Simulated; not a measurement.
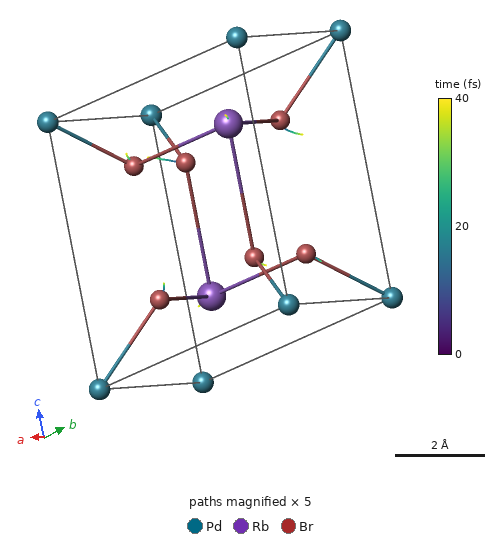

First-principles dynamics of a 9-atom cell of Rb$_{2}$PdBr$_{6}$ (set up in Fm-3m), 40 fs long. Lines trace each atom's path, coloured by time; spheres stand at the starting positions. The excursions are magnified 5 times. Seen from a free direction in the reduced simulation cell.

Theory: DFT, PAW plane waves, PBE. Run with plane-wave cutoff 420 eV; k-point mesh 3 × 3 × 3; Gaussian smearing 0.1 eV; Langevin thermostat (NVT); set temperature 300 K; time step 1 fs.

Q: How do the atoms move?

A: In the second half of the run the atoms are, in the root-mean-square, this far from where they began (common drift taken out): Br 0.09 Å, Rb 0.08 Å, Pd 0.02 Å. The run lasts only 40 fs, too short to tell vibration from diffusion. The mean temperature in the second half is 274 K (standard deviation 28 K). The potential energy still changes at the end, so equilibrium isn't shown. The potential energy in the second half lies on average 9.3 meV per atom above the first frame.

Cost: the run behind this (9 atoms in its input) needed 5.3 min of wall time on 2 threads of Arm Neoverse N1, with a peak memory of 0.64 GiB. The host was shared with other jobs. The program was a development build.
